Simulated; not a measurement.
Input of the run:

```
crystal:
  lattice:
    - [0.0, 2.7731930222, 2.7731930222]
    - [2.7731930222, 0.0, 2.7731930222]
    - [2.7731930222, 2.7731930222, 0.0]
  atoms:
    - { symbol: Ag, position: [0.0, 0.0, 0.0] }
    - { symbol: Cl, position: [0.5, 0.5, 0.5] }
kpoints:
  mp_grid: { grid: [8, 8, 8] }
  band_path:
    path:
      - [[0.0, 0.0, 0.0], [0.5, 0.0, 0.5], [0.625, 0.25, 0.625]]
      - [[0.375, 0.375, 0.75], [0.0, 0.0, 0.0], [0.5, 0.5, 0.5], [0.5, 0.25, 0.75], [0.5, 0.0, 0.5]]
    npoints: 10
hamiltonian:
  xc: pbe
scf:
  occupations: { method: fermi_dirac, width: 0.02 }
  n_extra_bands: 4
output:
  forces: true
  stress: true
  eigenvalues: true
```

System: rocksalt AgCl, space group Fm-3m (No. 225), 2 atoms in the primitive cell, relaxed with r2SCAN.

Computed with an electronic-structure code: PBE, built-in PAW set, no spin polarisation, no spin-orbit coupling, 8×8×8 k mesh, 420 eV cutoff, Fermi-Dirac smearing of 0.02 eV.

What will the band structure and density of states look like? The path is Γ–X–U|K–Γ–L–W–X.

The bands leave a gap. The gap along this path is 0.91 eV and indirect, from the valence-band top at L to the conduction-band bottom at Γ; the smallest direct gap is 3.01 eV, between K and Γ. Two bands meet at the valence-band top at L: it is doubly degenerate (spin aside). Within the window shown, the tallest peak of the filled states lies 2.0 eV under the valence-band top, at about 8.3 states per eV and cell.

LDA, GGA and most meta-GGA functionals understate gaps.

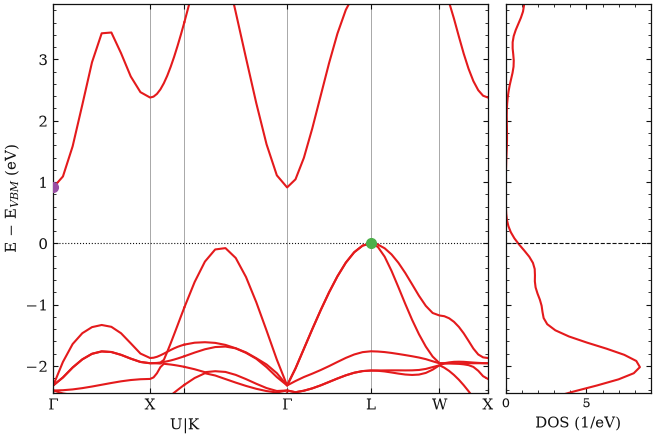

Band structure and density of states. Energies are counted from the top of the valence band. The DOS curve is built from the levels of the k mesh with Gaussians 0.55 eV wide, which also blur the band edges; ripples of that width can come from the mesh.

The PBE band structure behind this (2 atoms in its input) needed 1.7 s on 2 threads of AMD EPYC 7R13 (Zen 3). Command: `dft run input.yaml --threads 2 --pin off --max-ram 29491MiB --backend cpu --events-out ev --progress --plain --runs-dir out`. The host was shared, and the program was a development build.
